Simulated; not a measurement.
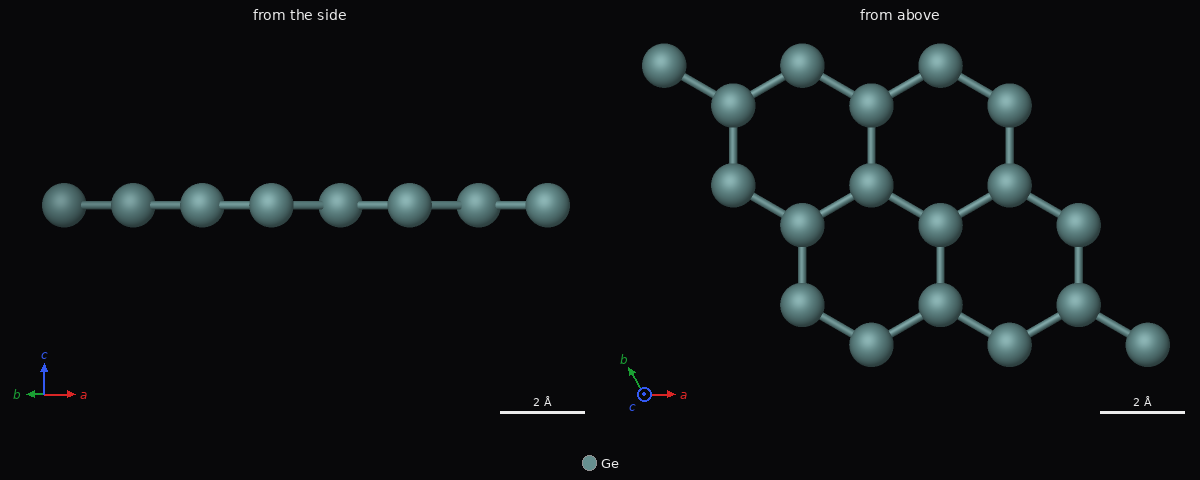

A ball-and-stick picture of a periodic sheet, seen from the side and from above. The surface normal points up in side views; the vacuum is left out. 3×3 cells are drawn in the plane, with atoms at the edges repeated.

The cell holds 2 Ge.

Estimate the thickness.

About 0.0 Å from the lowest to the highest atom.

How is it built?

About every Ge there are three Ge in a trigonal planar arrangement at about 1.9 Å. The contacts within bonding distance build Ge layers parallel to the surface.

Source of the structure: a structure listed in the Materials Project, with elements exchanged, so it need not be a known form of the compound. The cell was then strained or its atoms displaced on purpose. It was the input of a calculation with the program.

At this level of theory the run's own cell isn't at rest (compressed, at 31 GPa), so its distances can differ from those at equilibrium, the more so the softer the solid.

Run time: the PBEsol single point behind this (2 atoms in its input) took 18 s of wall time on one thread (processor not recorded). Command: `dft run input.yaml --threads 1 --pin off --max-ram 1331MiB --backend cpu --events-out ev --progress --plain --runs-dir out`. The program was a development build.
